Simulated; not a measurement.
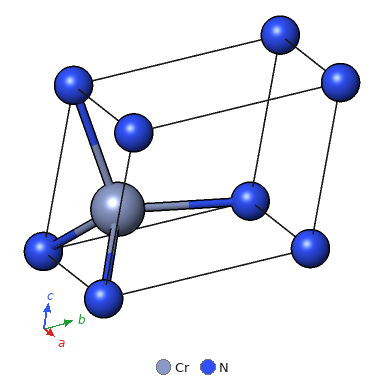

System: CrN, space group F-43m (No. 216). The picture shows the cell.

Starting cell:
```
CELL_PARAMETERS angstrom
0.00000 2.19986 2.19986
2.19986 0.00000 2.19986
2.19986 2.19986 0.00000
ATOMIC_POSITIONS crystal
Cr 0.25000 0.25000 0.25000
N 0.00000 0.00000 0.00000
```

One of the inputs:
```
crystal:
  lattice:
    - [0.0, 2.19985822, 2.19985822]
    - [2.19985822, 0.0, 2.19985822]
    - [2.19985822, 2.19985822, 0.0]
  atoms:
    - { symbol: Cr, position: [0.25, 0.25, 0.25], spin: 3.0 }
    - { symbol: "N", position: [0.0, 0.0, 0.0] }
basis:
  ecutwfc: 500
kpoints:
  mp_grid: { grid: [16, 16, 16] }
hamiltonian:
  xc: r2scan
scf:
  occupations: { method: gaussian, width: 0.1 }
  lower_state_search: "off"
output:
  forces: true
  stress: true
  eigenvalues: true
  populations: true
  write_density: true
  write_potential: true
  elf: true
  volumetric_format: npy
magnetization:
  spin_polarized: true
```

Launched with:
```bash
dft run input.yaml --threads 1 --pin off --max-ram 2560MiB --backend cpu --events-out ev --progress --plain --runs-dir out
```

Calculation: several magnetic starts of one crystal ranked at fixed atoms, signs over the magnetic atoms (u up, d down), a propagation vector with a half doubling the cell with reversed moments; plane-wave DFT of a periodic cell. Level: r2SCAN.

cell charge 0 e; exact exchange fraction 0; dispersion correction none; potentials PAW default; wave cutoff 500 eV; k mesh 16x16x16; k shift none; occupation rule Gaussian; occupation width 0.1 eV.

The k mesh is that of the cell as given; doubled cells use half as many points along the doubled vectors; key: 1 = non-magnetic; 2 = ferromagnetic; 3 = antiferromagnetic doubled q=(0 0 1/2).

What does the calculation give for the energy above the lowest of each magnetic start?

Among these starts the lowest is no. 2; the next, no. 3, is 27 meV/atom higher.

| magnetic start | energy above the lowest (meV/atom) | largest site moment (μB) | final order |
| --- | --- | --- | --- |
| no. 1 | 400 | 0.000 | non-magnetic |
| no. 2 | 0 | 1.816 | ferromagnetic |
| no. 3 | 27 | 1.749 | antiferromagnetic |

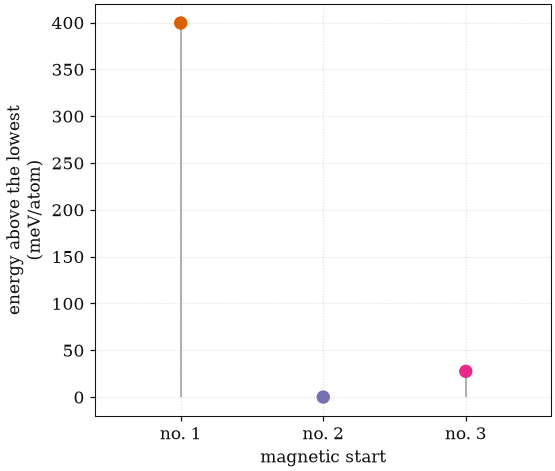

Caveats: not tested for a lower state; the state may not be the lowest.

Time and hardware: 3 timed runs behind this (r2SCAN single point; inputs of 2 to 4 atoms) took 6.5 to 66 s of wall time each, on one thread of Intel Xeon Platinum 8375C (Ice Lake). The hosts were shared, and the program was a development build.
